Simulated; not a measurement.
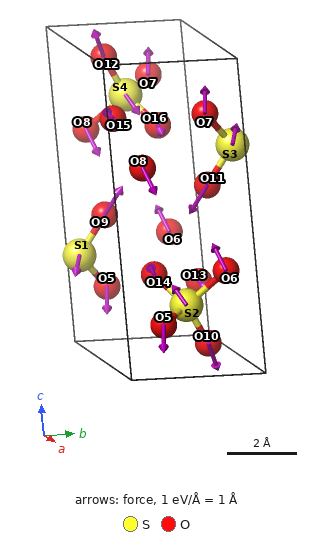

Starting geometry of crystalline SO3 (set up in P2_1/c) with the computed forces as purple arrows. The picture is a ball-and-stick view of the cell of the calculation, seen slightly off an axis.

Method: DFT, PBE, plane-wave PAW, default files, scalar-relativistic. Set-up: plane-wave cutoff 420 eV; k-point mesh 3 × 5 × 2; occupations fermi dirac; smearing width 0.02 eV; no spin polarisation; atoms relaxed in a fixed cell; force threshold 0.02 eV/Å; at most 60 steps.

**What follows when this structure is relaxed?**

It isn't relaxed: the largest force vector, on O atoms, is 1.12 eV/Å. The final displacements follow the starting forces only in part (cosine between the two patterns 0.56). After 5 accepted moves (6 points after the start) the energy has fallen by 0.326 eV per cell of the calculation. The largest force component goes from 0.93 to 0.011 eV/Å. The line search rejected the trial step at point 3 of the run, counted from 0. The largest moves, 0.11 Å, are those of O13, O14, O15 and O16. O15 goes along [−1 −1 0]. By element the largest moves are O 0.11 Å, S 0.07 Å. The lattice vectors keep their values. Some distances before and after: S1–O6 1.592 → 1.653 Å, S1–O5 1.632 → 1.650 Å, S1–O13 1.414 → 1.421 Å. Bond angles that change, for instance: O5–S2–O14 107.0° → 110.1°, O10–S2–O14 128.8° → 126.1°, O5–S2–O6 103.5° → 101.4°. The space group stays P2_1/c (No. 14).

The run behind this (16 atoms in its input) took 34 s of wall time on one thread of Intel Xeon 6975P-C (Granite Rapids). The command was `dft run input.yaml --threads 1 --pin off --max-ram 3072MiB --backend cpu --events-out ev --progress --plain --runs-dir out`. The host was shared, and the program was a development build.
